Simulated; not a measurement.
# MnRh (Pm-3m) in the unnamed code: convergence with wavefunction cutoff

Aim: find how far wavefunction cutoff must go before the results for MnRh settle, at PBEsol. This setting moves, with any that are tied to it; all else stays.

Program: the unnamed code. These are calculated values, not measurements. Logs are shortened: lines on timing, memory, paths and dates and some standing lists are left out, and cuts for length are marked.

### 1 The structure

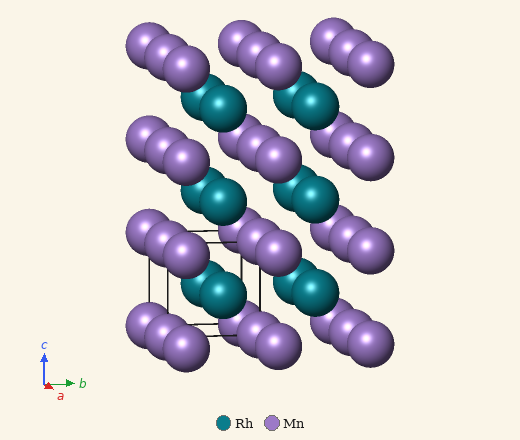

The structure, seen slightly off an axis (rhodium blue, manganese light purple).

### 2 With wavefunction cutoff 400 eV

The input, input.yaml:

```yaml
crystal:
  lattice:
    - [3.044, 0.0, 0.0]
    - [0.0, 3.044, 0.0]
    - [0.0, 0.0, 3.044]
  atoms:
    - { symbol: Rh, position: [0.5, 0.5, 0.5], spin: 0.6 }
    - { symbol: Mn, position: [0.0, 0.0, 0.0], spin: 4.0 }
hamiltonian:
  xc: pbesol
  pseudopotentials: { kind: paw, source: jth, xc_functional: pbe }
magnetization:
  spin_polarized: true
kpoints:
  mp_grid: { grid: [7, 7, 7] }
scf:
  occupations: { method: fermi_dirac, width: 0.1 }
output:
  forces: true
  stress: true
  eigenvalues: true
basis:
  ecutwfc: "400 eV"
```

Potentials or basis: JTH PAW.

Run with:

```sh
> dft run input.yaml --threads 2 --pin off --max-ram 5632MiB --backend cpu --events-out ev --progress --plain --runs-dir out
```

Log:

```text
Warning: basis.ecutwfc = 400 eV is below the records' recommended 2100 eV, and the density's cutoff is lower with it unless basis.ecutrho_ratio is high enough to keep the records' density cutoff: compare with a run at a higher cutoff
Warning: the checks of this Rh dataset prove no rule for summing its radial tables, as where they were carried onto another mesh than they were made on, and Gregory's rule is taken, under which a leading mesh point left out moves its sums only by what lay on the interval it spanned. That does not make them correct, and they differ from Quantum ESPRESSO's on this file; a re-export a fraction of a mesh step off can move them. hamiltonian.pseudopotentials.radial_quadrature: simpson_from_first_knot sums it by `pw.x`'s rule; on a PAW file no value gives `pw.x`'s numbers. What more to know: hamiltonian.pseudopotentials.radial_quadrature, in the input reference
Warning: the checks of this Mn dataset prove no rule for summing its radial tables, as where they were carried onto another mesh than they were made on, and Gregory's rule is taken, under which a leading mesh point left out moves its sums only by what lay on the interval it spanned. That does not make them correct, and they differ from Quantum ESPRESSO's on this file; a re-export a fraction of a mesh step off can move them. hamiltonian.pseudopotentials.radial_quadrature: simpson_from_first_knot sums it by `pw.x`'s rule; on a PAW file no value gives `pw.x`'s numbers. What more to know: hamiltonian.pseudopotentials.radial_quadrature, in the input reference
Warning: RAYON_NUM_THREADS=2 ignored (pool sized by the plan → 2); use --threads N
Engine: dft, aarch64-unknown-linux-gnu
Pseudopotentials: kind: paw
Pseudopotential: Rh, paw, valence charge 17, recommended cutoff 2100 eV (normal), Rh.paw
Pseudopotential: Mn, paw, valence charge 15, recommended cutoff 1290 eV (normal), Mn.paw
Functional definition: PBEsol
  exchange = pbesol_x
  correlation = pbesol_c
Crystal: 2 atoms, lattice volume = 28.206 Å³
Basis set: ecut = 400 eV, 485 PW (Γ), exchange–correlation on 40×40×40 points (8 copies of the dense FFT grid, shifted against one another)
Bands: 23, of which v1, the nominal top of the filled ones, is band 16 counted from 1 (15 counted from 0)
Symmetry: 48 space group operations
Space group: Pm-3m (ITA 221), of the structure as read, at distance tolerance 3.0e-5 Å
Magnetic group: BNS 221.92 (UNI 1594), of the structure as read, at distance tolerance 3.0e-5 Å
k-points: 20 of 343
Non-local potential: Rh, projectors of the file, l = 0: 2, l = 1: 2, l = 2: 2
Non-local potential: Mn, projectors of the file, l = 0: 2, l = 1: 2, l = 2: 2
[... 29 lines left out ...]
Harris-Foulkes:  -10201.203909 eV  (|F-HF|=4.64e-10)
Internal energy: -10201.141176 eV  (E = F + TS)
E sigma→0 (E₀):  -10201.172542 eV
Entropy (-TS):   -0.062734 eV (-31.367 meV/atom)
Fermi energy:    18.903680 eV
--- Per-component energies (eV) ---
  E_band       = -312.536783
  E_kinetic    = 750.295624
  E_local      = -3439.697831  (includes V_loc(G=0)·N_el)
  E_nonlocal   = 682.280139
  E_hartree    = 1120.310627
  E_xc         = -238.154506
  E_vxc        = -311.567168  (∫ρ·V_xc dr)
  E_paw        = -4659.851069  (= ΣΔE_a)
  E_vpaw       = -234.468926  (= ΣTr[D̂ρ^β])
  E_aug_tail   = 0.000794  (compensation charges beyond the density's cutoff)
  E_ewald      = -4416.770166
  E_core_change = 0.445213  (= ΣΔE_core)
  E_smearing   = -0.062734  (= −TS)
  E_closure    = -0.000000  (closes the sum)
  Σ components = -10201.203909   (vs F -10201.203909, Δ=0.00e0)
--- Forces (eV/Å), atoms counted from 1 ---
  atom   1  Rh     0.00000000    -0.00000000    -0.00000000
  atom   2  Mn    -0.00000000    -0.00000000     0.00000000
  max |Σ_I F_I| component: 1.56e-29 eV/Å
--- Stress (GPa, compression-positive) ---
       -9.598437       0.000000       0.000000
       -0.000000      -9.598437       0.000000
        0.000000       0.000000      -9.598437
  P = ⅓ Tr σ = -9.5984 GPa (-95.984 kbar)
--- Band table (eV; the first three rows and the last of 40) ---
  k-point 0 ↑: bands = ["-61.7151", "-59.4723", "-30.5277", "-30.5277", "-30.5277", "-27.3357", "-27.3357", "-27.3357", "11.0122", "13.7082", "13.7082", "16.3045", "16.3045", "16.3045", "17.8653", "17.8653", "19.2275", "19.2275", "19.2275", "27.4207", "27.4207", "27.4207", "34.6301"]
  k-point 1 ↑: bands = ["-61.7142", "-59.4714", "-30.5358", "-30.5259", "-30.5259", "-27.3581", "-27.3359", "-27.3359", "11.4023", "13.8881", "13.9320", "16.3044", "16.3044", "16.4304", "17.6393", "17.9526", "18.7857", "18.7857", "19.0726", "25.6612", "28.2942", "28.2942", "34.2793"]
  k-point 2 ↑: bands = ["-61.7120", "-59.4693", "-30.5530", "-30.5213", "-30.5213", "-27.4082", "-27.3364", "-27.3364", "12.4655", "14.4027", "14.4343", "16.3595", "16.3595", "16.7855", "17.0188", "17.9000", "17.9000", "18.1902", "18.6527", "22.7185", "30.4403", "30.4403", "33.5822"]
  k-point 19 ↓: bands = ["-59.0570", "-57.9169", "-27.0737", "-27.0415", "-27.0415", "-26.8401", "-26.8401", "-26.8074", "15.1868", "15.3565", "15.3565", "17.8716", "17.8716", "17.9369", "19.5295", "19.5295", "21.4796", "21.4796", "25.7515", "27.4365", "27.4365", "28.0905", "29.5500"]
```

Wall time 0.97 s (2 threads of Arm Neoverse V2, shared host); peak memory 0.26 GiB.

What came out:

```yaml
Free_energy: -10201.2039 eV
Pressure: -9.6 GPa
Band_gap_on_the_k_mesh: none (metal or under the smearing width)
Net_moment: 4.06 μB per cell
Absolute_moment: 4.10 μB per cell
Site_moments: Rh +0.48; Mn +3.46 μB
```

### 3 With wavefunction cutoff 500 eV

input.yaml, as its differences from that of step 2:

```diff
@@ -22,2 +22,2 @@
 basis:
-  ecutwfc: "400 eV"
+  ecutwfc: "500 eV"
```

Potentials or basis: JTH PAW.

Run with:

```sh
> dft run input.yaml --threads 2 --pin off --max-ram 5632MiB --backend cpu --events-out ev --progress --plain --runs-dir out
```

It took 1.2 s on 2 threads of Arm Neoverse V2, shared host; peak memory 0.28 GiB.

Results:

```
Free energy            : -10201.3515 eV
Pressure               : -9.6 GPa
Band gap on the k mesh : none (metal or under the smearing width)
Net moment             : 4.06 μB per cell
Absolute moment        : 4.10 μB per cell
Site moments           : Rh +0.48; Mn +3.46 μB
```

### 4 With wavefunction cutoff 600 eV

input.yaml, as its differences from that of step 3:

```diff
@@ -22,2 +22,2 @@
 basis:
-  ecutwfc: "500 eV"
+  ecutwfc: "600 eV"
```

Run with:

```sh
> dft run input.yaml --threads 2 --pin off --max-ram 5632MiB --backend cpu --events-out ev --progress --plain --runs-dir out
```

Wall time 1.6 s (2 threads of Arm Neoverse V2, shared host); peak memory 0.29 GiB.

What came out:

| Property | Result |
| --- | --- |
| Free energy | -10201.4314 eV |
| Pressure | -9.7 GPa |
| Band gap on the k mesh | none (metal or under the smearing width) |
| Net moment | 4.06 μB per cell |
| Absolute moment | 4.10 μB per cell |
| Site moments | Rh +0.47; Mn +3.47 μB |

### 5 With wavefunction cutoff 700 eV

input.yaml, as its differences from that of step 4:

```diff
@@ -22,2 +22,2 @@
 basis:
-  ecutwfc: "600 eV"
+  ecutwfc: "700 eV"
```

Run with:

```sh
> dft run input.yaml --threads 2 --pin off --max-ram 5632MiB --backend cpu --events-out ev --progress --plain --runs-dir out
```

Run time: 1.8 s. Hardware: 2 threads of Arm Neoverse V2, shared host; peak memory 0.3 GiB.

Results:

- Free energy: -10201.4434 eV
- Pressure: -9.7 GPa
- Band gap on the k mesh: none (metal or under the smearing width)
- Net moment: 4.06 μB per cell
- Absolute moment: 4.10 μB per cell
- Site moments: Rh +0.47; Mn +3.47 μB

### 6 With wavefunction cutoff 850 eV

input.yaml, as its differences from that of step 5:

```diff
@@ -22,2 +22,2 @@
 basis:
-  ecutwfc: "700 eV"
+  ecutwfc: "850 eV"
```

Potentials or basis: JTH PAW.

Run with:

```sh
> dft run input.yaml --threads 2 --pin off --max-ram 5632MiB --backend cpu --events-out ev --progress --plain --runs-dir out
```

Run time: 2.2 s. Hardware: 2 threads of Arm Neoverse V2, shared host; peak memory 0.32 GiB.

The run converged. Its results:

| Quantity | Value |
| --- | --- |
| Free energy | -10201.4523 eV |
| Pressure | -9.8 GPa |
| Band gap on the k mesh | none (metal or under the smearing width) |
| Net moment | 4.06 μB per cell |
| Absolute moment | 4.10 μB per cell |
| Site moments | Rh +0.47; Mn +3.47 μB |

### 7 With wavefunction cutoff 1000 eV

input.yaml, as its differences from that of step 6:

```diff
@@ -22,2 +22,2 @@
 basis:
-  ecutwfc: "850 eV"
+  ecutwfc: "1000 eV"
```

Run with:

```sh
> dft run input.yaml --threads 2 --pin off --max-ram 5632MiB --backend cpu --events-out ev --progress --plain --runs-dir out
```

It took 2.5 s on 2 threads of Arm Neoverse V2, shared host; peak memory 0.35 GiB.

The run converged. Its results:

```yaml
Free_energy: -10201.4624 eV
Pressure: -9.7 GPa
Band_gap_on_the_k_mesh: none (metal or under the smearing width)
Net_moment: 4.06 μB per cell
Absolute_moment: 4.10 μB per cell
Site_moments: Rh +0.47; Mn +3.47 μB
```

### 8 With wavefunction cutoff 1200 eV

input.yaml, as its differences from that of step 7:

```diff
@@ -22,2 +22,2 @@
 basis:
-  ecutwfc: "1000 eV"
+  ecutwfc: "1200 eV"
```

Run with:

```sh
> dft run input.yaml --threads 2 --pin off --max-ram 5632MiB --backend cpu --events-out ev --progress --plain --runs-dir out
```

Run time: 3.3 s. Hardware: 2 threads of Arm Neoverse V2, shared host; peak memory 0.39 GiB.

The run converged. Its results:

| Quantity | Value |
| --- | --- |
| Free energy | -10201.4649 eV |
| Pressure | -9.7 GPa |
| Band gap on the k mesh | none (metal or under the smearing width) |
| Net moment | 4.06 μB per cell |
| Absolute moment | 4.10 μB per cell |
| Site moments | Rh +0.47; Mn +3.47 μB |

### 9 With wavefunction cutoff 1400 eV

input.yaml, as its differences from that of step 8:

```diff
@@ -22,2 +22,2 @@
 basis:
-  ecutwfc: "1200 eV"
+  ecutwfc: "1400 eV"
```

Potentials or basis: JTH PAW.

Run with:

```sh
> dft run input.yaml --threads 2 --pin off --max-ram 5632MiB --backend cpu --events-out ev --progress --plain --runs-dir out
```

Wall time 4.1 s (2 threads of Arm Neoverse V2, shared host); peak memory 0.43 GiB.

It converged, with:

```yaml
Free_energy: -10201.4680 eV
Pressure: -9.7 GPa
Band_gap_on_the_k_mesh: none (metal or under the smearing width)
Net_moment: 4.06 μB per cell
Absolute_moment: 4.10 μB per cell
Site_moments: Rh +0.47; Mn +3.47 μB
```

### 10 With wavefunction cutoff 1700 eV

input.yaml, as its differences from that of step 9:

```diff
@@ -22,2 +22,2 @@
 basis:
-  ecutwfc: "1400 eV"
+  ecutwfc: "1700 eV"
```

Run with:

```sh
> dft run input.yaml --threads 2 --pin off --max-ram 5632MiB --backend cpu --events-out ev --progress --plain --runs-dir out
```

Wall time 5.5 s (2 threads of Arm Neoverse V2, shared host); peak memory 0.52 GiB.

Results (log left out):

| Property | Result |
| --- | --- |
| Free energy | -10201.4694 eV |
| Pressure | -9.8 GPa |
| Band gap on the k mesh | none (metal or under the smearing width) |
| Net moment | 4.06 μB per cell |
| Absolute moment | 4.10 μB per cell |
| Site moments | Rh +0.47; Mn +3.47 μB |

### 11 Result

| wavefunction cutoff | energy less the tightest run, at zero smearing (meV/atom) | pressure (GPa) | SCF cycles | CPU time (s) | peak memory (GiB) |
| --- | --- | --- | --- | --- | --- |
| 400 eV | 132.69 | -9.60 | 10 | 1.8 | 0.26 |
| 500 eV | 58.94 | -9.63 | 9 | 2.2 | 0.28 |
| 600 eV | 19.00 | -9.73 | 9 | 2.9 | 0.29 |
| 700 eV | 12.99 | -9.75 | 10 | 3.3 | 0.3 |
| 850 eV | 8.51 | -9.75 | 10 | 4.1 | 0.32 |
| 1000 eV | 3.48 | -9.75 | 10 | 4.7 | 0.35 |
| 1200 eV | 2.24 | -9.75 | 10 | 6.4 | 0.39 |
| 1400 eV | 0.68 | -9.75 | 10 | 8 | 0.43 |
| 1700 eV | 0.00 | -9.75 | 10 | 11 | 0.52 |

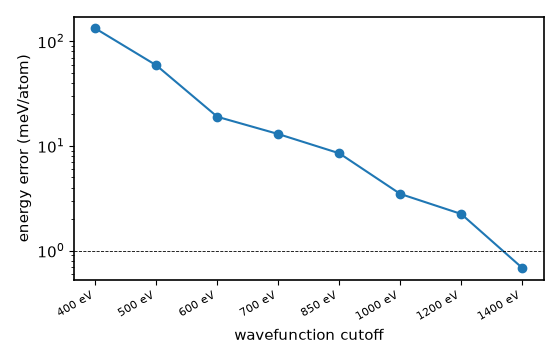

Size of the energy error against the tightest run, which is left out; errors under 0.01 meV/atom are drawn at 0.01, and the dashed line marks 1 meV/atom.

Against the tightest run, the energy stays within 1 meV/atom from 1400 eV on; the pressure stays within 0.1 GPa from 600 eV on. The tightest run that finished is the yardstick and may itself not be fully converged.

Caveats: the cutoff lies under the one recommended for these potentials.
